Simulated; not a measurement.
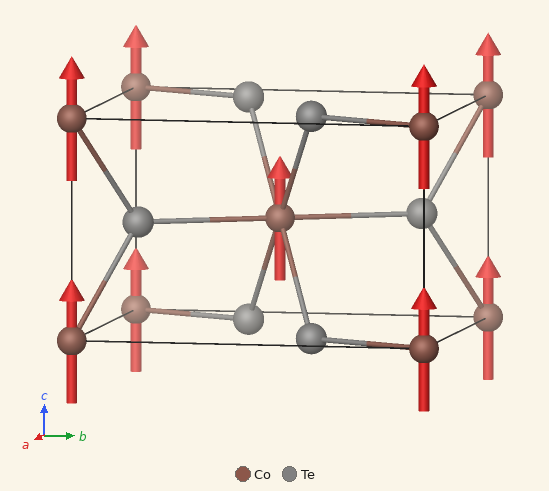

This ball-and-stick model is shown slightly off an axis. One simulation cell is outlined, and atoms on its boundary appear in each equivalent place. Arrows are the site magnetic moments above 0.25 μB (those induced on non-metal atoms are left out); longer means larger, in their computed directions (spin part only); red points roughly along the largest moment (counted as +), blue roughly against it and purple across it.

This is the state reached for CoTe2. The calculation used DFT PBE, spin-orbit coupling, plane waves, PAW, with wavefunction cutoff 420 eV, k-mesh 6×6×8, Gaussian smearing of 0.05 eV, spinor wavefunctions.

> What do the arrows say about the order?

Ferromagnetic (within this cell). Site moments: 2 Co +0.6 μB. The net spin moment of the whole cell is 1.2 μB.

It goes back to a structure as deposited in the Crystallography Open Database. The cell was then set to another volume. It was relaxed at fixed volume with the program, DFT PBE, spin-orbit coupling, plane waves, PAW.

The PBE fixed-volume relaxation with spin-orbit coupling behind this (6 atoms in its input) took 7.5 min of wall time on 4 threads of Arm Neoverse V2, with a peak memory of 2.7 GiB. The host was shared with other jobs. The program was a development build.
